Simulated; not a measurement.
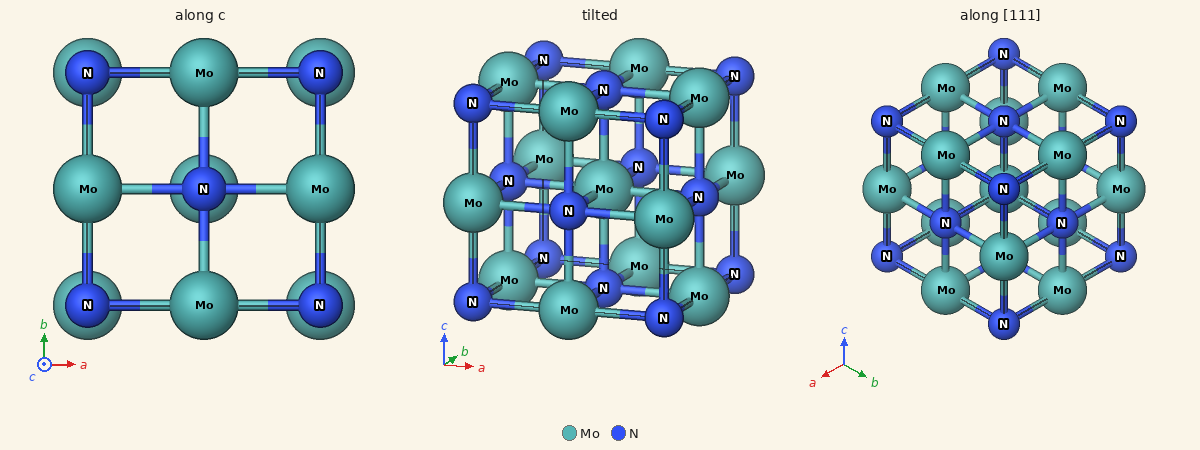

Drawn in the ball-and-stick manner and seen along the c axis, slightly off an axis and along [111]. The frame is the conventional unit cell; atoms at its boundary are shown with their periodic copies.

The lattice constants are a = 4.16 Å, b = 4.16 Å, c = 4.16 Å, α = 90.00°, β = 90.00°, γ = 90.00°.

Formula?

Answer. MoN. The cell holds 4 Mo, 4 N, counting shared atoms by their share.

Give the prototype.

Answer. Rock salt (NaCl type).

How far does the bonding extend?

Answer. The bonds build a three-dimensional framework.

The cell started as a structure as deposited in the Crystallography Open Database, with elements exchanged, so it need not be a known form of the compound. The cell was then strained or its atoms displaced on purpose. It was the input of a calculation with the program.

At this level of theory the cell isn't at rest (compressed, at 55 GPa), so its distances can differ from those at equilibrium, the more so the softer the solid.

The PBE single point behind this (2 atoms in its input) took 19 s of wall time on one thread (processor not recorded). Command: `dft run input.yaml --threads 1 --pin off --max-ram 1331MiB --backend cpu --events-out ev --progress --plain --runs-dir out`. The program was a development build.
